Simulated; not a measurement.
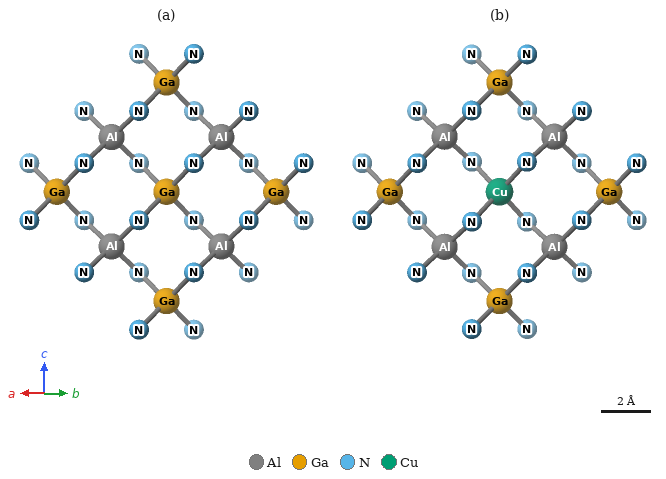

Left: perfect AlGaN$_{2}$. Right: the same region with one point defect, after relaxing the atoms in a supercell of 32 sites. A ball-and-stick model of the atoms within 6.0 Å of one point, in a slice 3.4 Å thick across the line of sight, seen along [110].

The calculation used an electronic-structure code, DFT PBE, scalar-relativistic, plane waves, PAW. (plane-wave cutoff 420 eV; k-point mesh 2 × 2 × 2; occupations gaussian; smearing width 0.01 eV; mesh shifted by (0.5, 0.5, 0.5); collinear spin) The cell is small and the k-mesh coarse, so the numbers are rough. The axes drawn are those of the host's conventional cell.

Q: Which defect is it?

A: A gallium atom is replaced by copper.

The charge state of the cell is 0.

Q: How does the lattice respond?

A: In the host the Ga atom has 4 N at 1.97 Å; the Cu atom ends with 4 N at 2.00 Å. Of the host's atoms, a nitrogen atom moves furthest from its site, by 0.06 Å. The cell's net moment is 2.00 μB.

Wall-clock times with 32 atoms in the input, where recorded: PBE single point, 12 s on 4 threads of Arm Neoverse N1; PBE relaxation, 60 s on 4 threads of Intel Xeon 6975P-C (Granite Rapids). The times give a sense of scale, and aren't a controlled comparison. The machines were shared, and the program was a development build.
